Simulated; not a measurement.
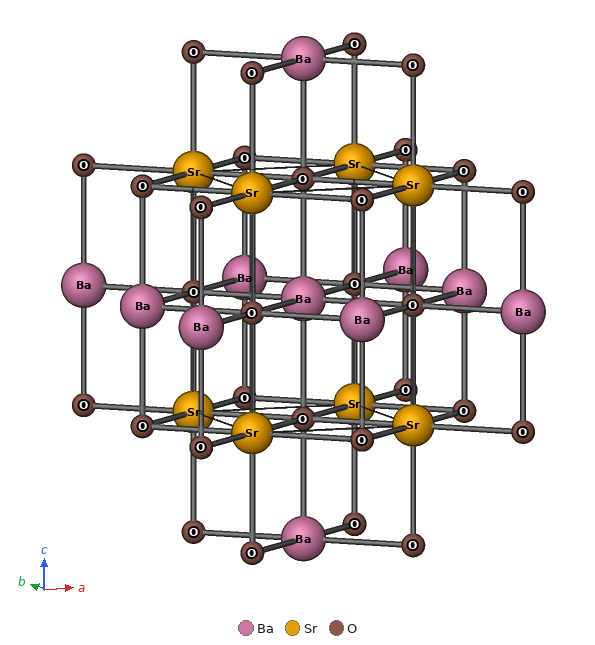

Crystal structure, ball-and-stick style, seen slightly off an axis. Thin lines show the conventional unit cell, with boundary atoms drawn in all their periodic places. Bonded atoms from the next cells complete the picture.

BaSrO2, space group P4/mmm (No. 123), a = 3.800 Å, b = 3.800 Å, c = 5.368 Å, α = 90.00°, β = 90.00°, γ = 90.00°. The structure comes from a structure listed in the Materials Project. Earlier steps of the study may have refined or changed the cell and positions. The program was used for an electronic-structure calculation on it.

This one geometry was computed with an electronic-structure code (DFT, plane waves, PAW) at three levels of theory: HSE06, r2SCAN and PBE. It was relaxed beforehand with r2SCAN.

**Which level gives the highest pressure at this volume, and what does that say about its equilibrium volume?**

Highest: PBE (1.4 GPa), which points to the largest equilibrium volume. Lowest, with the smallest volume: HSE06 (-0.4 GPa) and r2SCAN (0.0 GPa). Levels within 0.5 GPa of each other can't be told apart.

**How does the band gap change with the level of theory?**

PBE: a gap of 2.24 eV, indirect; r2SCAN: a gap of 2.62 eV, indirect; HSE06: a gap of 3.59 eV, indirect.

**Collect the results in a table.**

| level | cutoff (eV) | k-mesh of the run's cell | gap (eV) | pressure (GPa) |
| --- | --- | --- | --- | --- |
| HSE06 | 420 | 4×4×4 | 3.59 | -0.4 |
| r2SCAN | 500 | 6×6×6 | 2.62 | 0.0 |
| PBE | 420 | 6×6×6 | 2.24 | 1.4 |

Gaps are taken on the k-mesh, the band path or extra points of each run.

Wall time of the runs with 4 atoms in the input: PBE single point, 1.3 s; r2SCAN single point, 2.8 s; HSE06 single point, 24 s. They ran on 4 threads of Intel Xeon Platinum 8488C (Sapphire Rapids). Launch command: `dft run input.yaml --threads 4 --pin off --max-ram 4608MiB --backend cpu --events-out ev --progress --plain --runs-dir out`. Each time covers all that its run computed. The hosts were shared with other jobs. The program was a development build.
